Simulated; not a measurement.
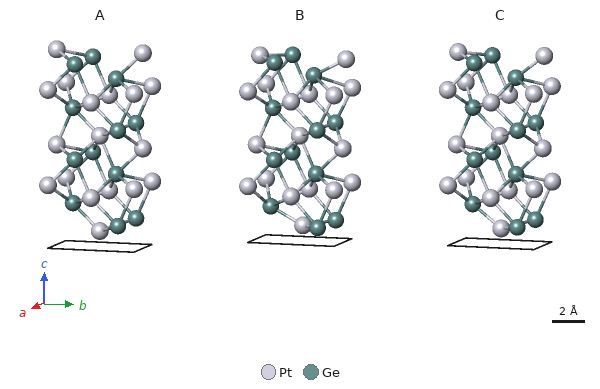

3 geometries from one relaxation of a slab of composition GePt (cut from the Pnma phase), in shuffled order. A ball-and-stick model of the cell of the calculation, outlined in the plane, without the vacuum (origin shifted), seen slightly off an axis.

The slab is the (0 0 1) face of GePt.

Level of theory: DFT PBE, scalar-relativistic, plane waves, PAW. (plane-wave cutoff 420 eV; k-point mesh 9 × 6 × 1; occupations gaussian; smearing width 0.1 eV; no spin polarisation; dipole correction; atoms relaxed in a fixed cell; force threshold 0.02 eV/Å; at most 60 steps)

Order the frames from highest to lowest energy.

Answer. A, C, B. They are steps 0, 1, 5, at +1.143 eV per cell of the calculation, +0.340 eV per cell of the calculation relative to the last. The largest moves relative to the structure's centre, 0.44 Å, are those of Pt atoms. Largest moves by element: Pt 0.44 Å, Ge 0.26 Å. The cell doesn't change. Some distances before and after: Ge–Pt 2.702 → 2.466 Å, Ge–Pt 2.702 → 2.898 Å, Ge–Pt 2.512 → 2.659 Å, Ge–Pt 2.678 → 2.589 Å. Among the angles between lasting bonds that change: Ge–Pt–Ge 108.9° → 123.1°, Pt–Ge–Pt 119.9° → 108.7°, Pt–Ge–Pt 87.7° → 98.8°. After 4 accepted moves (5 points after the start) the energy has fallen by 1.143 eV per cell of the calculation. The largest force component goes from 1.7 to 0.016 eV/Å. The line search rejected the trial step at point 4 of the run, counted from 0.

Time and hardware: a run of the PBE relaxation behind this (16 atoms in its input) took 3.9 min (wall time) on 8 threads of Arm Neoverse V1, with a peak memory of 3.9 GiB. Launch command: `dft run input.yaml --threads 8 --pin off --max-ram 15360MiB --backend cpu --events-out ev --progress --plain --runs-dir out`. The host was shared, so the time is rough. The program was a development build.
